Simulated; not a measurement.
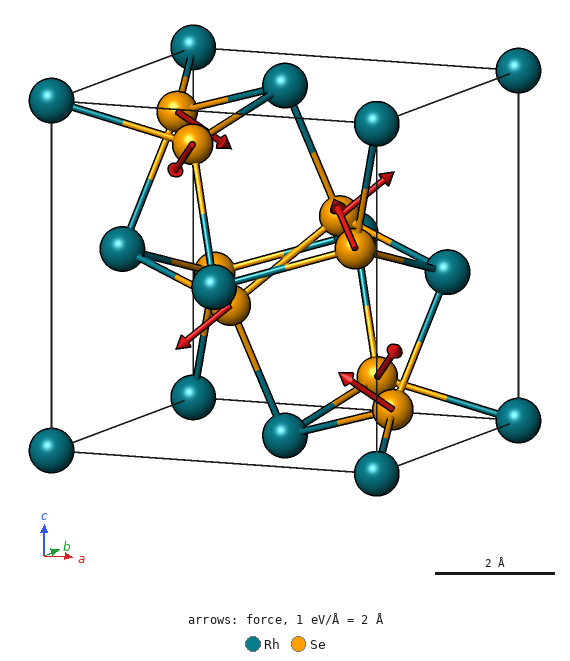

Starting geometry of a crystal of RhSe2 (set up in Pa-3) with the computed forces as red arrows. Style: ball-and-stick. Shown: the cell of the calculation, slightly off an axis.

Level of theory: DFT, PBE, plane-wave PAW, default files, scalar-relativistic, frozen cores.

Input file:
```yaml
crystal:
  lattice:
    - [5.982, 0.0, 0.0]
    - [0.0, 5.982, 0.0]
    - [0.0, 0.0, 5.982]
  atoms:
    - { symbol: Rh, position: [0.0, 0.0, 0.0] }
    - { symbol: Rh, position: [0.5, 0.0, 0.5] }
    - { symbol: Rh, position: [0.5, 0.5, 0.0] }
    - { symbol: Rh, position: [0.0, 0.5, 0.5] }
    - { symbol: Se, position: [0.3827, 0.3827, 0.3827] }
    - { symbol: Se, position: [0.1173, 0.6173, 0.8827] }
    - { symbol: Se, position: [0.8827, 0.1173, 0.6173] }
    - { symbol: Se, position: [0.6173, 0.8827, 0.1173] }
    - { symbol: Se, position: [0.6173, 0.6173, 0.6173] }
    - { symbol: Se, position: [0.8827, 0.3827, 0.1173] }
    - { symbol: Se, position: [0.1173, 0.8827, 0.3827] }
    - { symbol: Se, position: [0.3827, 0.1173, 0.8827] }
kpoints:
  mp_grid: { grid: [6, 6, 6] }
scf:
  occupations: { method: fermi_dirac, width: 0.05 }
hamiltonian:
  xc: pbe
  pseudopotentials: { kind: paw, frozen_core: stored }
output:
  forces: true
  stress: true
  populations: true
  efg: {}
relax:
  f_tol: 0.02
  max_steps: 60
```

Run as
```bash
dft run input.yaml --threads 1 --pin off --max-ram 3072MiB --backend cpu --events-out ev --progress --plain --runs-dir out
```

Is this structure relaxed? If not, where do the atoms go?

Answer. It isn't relaxed: the largest force vector, on Se atoms, is 0.61 eV/Å. The atoms end up moving mostly along the starting forces (cosine between the two patterns 1.00). After 2 accepted moves (3 points after the start) the energy has fallen by 13.1 meV per atom. The largest force component goes from 0.35 to 0.02 eV/Å. 1 step only repeated the SCF at the same geometry. The largest moves, 0.066 Å, are those of 8 atoms (Se5, Se6, Se7, Se8 and others). Se5 goes along [−1 −1 −1]. Rh stays in place. The cell stays as it was. Among the contacts that change: Se5–Se9 2.431 → 2.562 Å, Rh1–Se10 2.495 → 2.482 Å. The space group stays Pa-3 (No. 205).

Cost: the run behind this (12 atoms in its input) took 71 s (wall time) on one thread of Intel Xeon 6975P-C (Granite Rapids), with a peak memory of 0.82 GiB. The host was shared with other jobs. The program was a development build.
